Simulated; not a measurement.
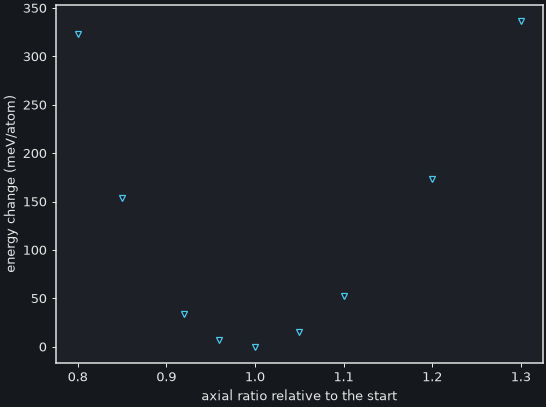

The picture above shows the energy change against relative axial ratio.

Calculation: deformation of a crystal at fixed volume, lengths along the axis scaled against those across it, fractional coordinates fixed, by plane-wave density functional theory with PAW datasets, free energies less that of the undisturbed cell, pressure positive in compression; scalar-relativistic. Level: PBE, no spin polarisation.

Question: For which of these solids was it computed?
A. Ir, P6_3/mmc (No. 194), 14.6 Å³/atom, path axial
B. InSb, P4/mmm (No. 123), 29.4 Å³/atom, path tetragonal
C. Ti, P6_3/mmc (No. 194), 17.7 Å³/atom, path axial

Answer: B, InSb: energy change from 0 meV/atom to 336 meV/atom. The others give: Ir, energy change from 0 meV/atom to 765 meV/atom; Ti, energy change from 0 meV/atom to 219 meV/atom.

For InSb, limits of the calculation: reference crystal is not relaxed; the atomic fractions, and in a volume scan the shape, are frozen while scaling, which makes layered, chain and framework solids too stiff.

For Ir, limits of the calculation: reference crystal is not relaxed; the atomic fractions, and in a volume scan the shape, are frozen while scaling, which makes layered, chain and framework solids too stiff.

For Ti, limits of the calculation: reference crystal is not relaxed; the atomic fractions, and in a volume scan the shape, are frozen while scaling, which makes layered, chain and framework solids too stiff.

Timing: 27 of the runs behind this (PBE single point; inputs of 2 atoms) took 22 to 50 s of wall time each (median 30 s), on one thread of AMD EPYC (Zen 3). Launch command: `dft run input.yaml --threads 1 --pin off --max-ram 2560MiB --backend cpu --events-out ev --progress --plain --runs-dir out`. The hosts were shared with other jobs. The program was a development build.
